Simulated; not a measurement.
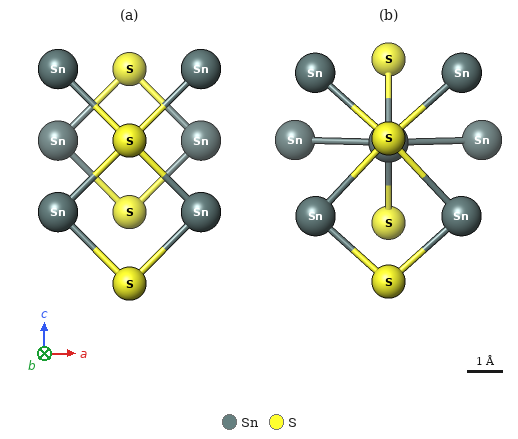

Left: perfect SnS. Right: the same region with one point defect, after relaxing the atoms in a supercell of 48 sites. The picture is a ball-and-stick view of the atoms within 4.6 Å of one point, in a slice 5.0 Å thick across the line of sight, seen along the b axis.

Computed with an electronic-structure code, DFT PBE, scalar-relativistic, plane waves, PAW. Settings: plane-wave cutoff 420 eV; k-point mesh 2 × 2 × 2; occupations gaussian; smearing width 0.02 eV; no spin polarisation. The cell is small and the k-mesh coarse, so the numbers are rough. The axes drawn are those of the host's conventional cell.

Q: What kind of defect was made?

A: An extra tin atom is put between the host's atoms (an interstitial).

The charge state of the cell is 0.

Q: How does the lattice respond?

A: The Sn atom starts with 3 S at 2.23 to 2.65 Å, 2 Sn at 2.34 Å around its place and ends with 3 S at 2.64 to 2.73 Å, 2 Sn at 2.92 Å. Of the host's atoms, a tin atom moves furthest from its site, by 0.65 Å. The Sn atom itself moves about 0.19 Å from where it was put, the exact value depending on how a shift of the host is counted. Relaxing the atoms from the host's sites lowers the energy by 5.65 eV. At a tolerance of 0.02 Å the relaxed supercell has space group Cm.

Wall times, where recorded: PBE single point (48 atoms), 51 s on 4 threads of Arm Neoverse V1; PBE relaxation (49 atoms), 10 min on 4 threads of Intel Xeon Platinum 8259CL (Skylake/Cascade Lake). Each time covers all that its run computed. The machines were shared with other jobs. The program was a development build.
